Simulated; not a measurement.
# Ta₁₂HCN₁₃: geometry relaxation (part 4 of 4)

Continued. System: Ta₁₂HCN₁₃ (slab, 27 atoms in the cell). Method: DFT PBE+D3(BJ), scalar-relativistic, plane waves, PAW, no spin polarisation; cutoff 420 eV, 3×3×1 k-mesh, Gaussian smearing of 0.1 eV. The structure derives from an entry of the Crystallography Open Database. The input holds or restrains some coordinates. It belongs to a series of runs on one base structure; here: 1 HCN a cell, tilted, over a hollow Ta-Ta site.

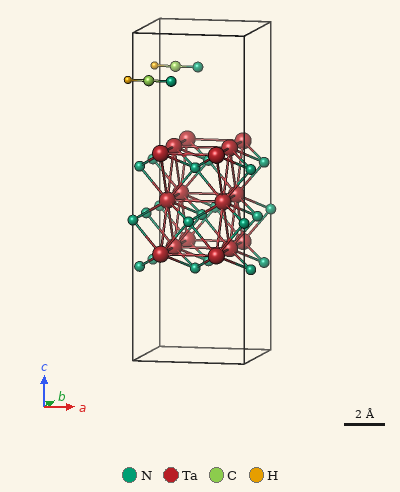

The geometry at step 12 of the log (ball-and-stick view of the cell of the calculation, with the vacuum cut short, seen slightly off an axis).

**Results in brief**

- outcome: converged under the restraints of the input
- electrons treated: 226
- free energy: −124467.3364 eV
- work function, top face: 5.17 eV
- work function, bottom face: 6.29 eV
- Fermi energy: 2.460 eV
- gap on the k-point mesh: none (metallic)
- final volume: 849.22 Å³
- work function (upper face): 5.17 eV
- largest force (length of the vector) at the end, held atoms and coordinates included: 3.329 eV/Å
- hardware: 4 threads of Intel Xeon (Granite Rapids), 32 GiB of memory available, shared host
- wall time: 2.3 min (CPU time 8.7 min)
- peak memory: 2.5 GiB

**Notes**

The program warns: the exchange-correlation potential is rough where the density is thin. Spin–orbit coupling is left out, which matters for Ta.
